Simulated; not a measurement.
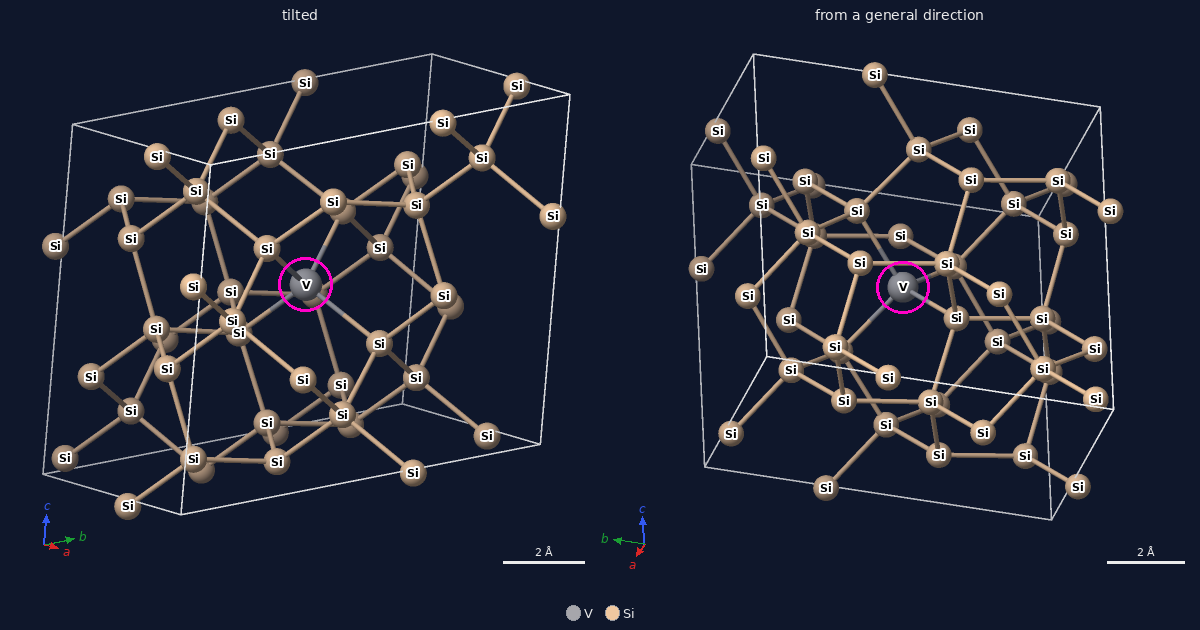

Drawn in the ball-and-stick manner and seen slightly off an axis and from a general direction. The box is the supercell; atoms on or close to its faces, edges and corners are drawn wherever they repeat. The host is Si, in a cell of 36 sites, and the cell is neutral. A ring marks the defect's site.

> Name the defect and give its surroundings.

Vanadium on a silicon site (a substitutional impurity). It is bonded to four Si in a tetrahedral arrangement at about 2.4 Å.

Setup: DFT PBE, scalar-relativistic, plane waves, PAW; a cutoff energy of 420 eV, a 2×2×2 mesh of k-points, Gaussian smearing of 0.02 eV, collinear spins.

> Is a magnetic moment found?

Yes, a net moment of 1.0 μB per cell in this solution.

The atoms were relaxed in the host's cell with the program, DFT PBE, scalar-relativistic, plane waves, PAW.

Timing: the PBE relaxation behind this (36 atoms in its input) needed 1.9 min of wall time on 4 threads of Arm Neoverse V2, with a peak memory of 2 GiB. The machine was shared with other jobs. The program was a development build.
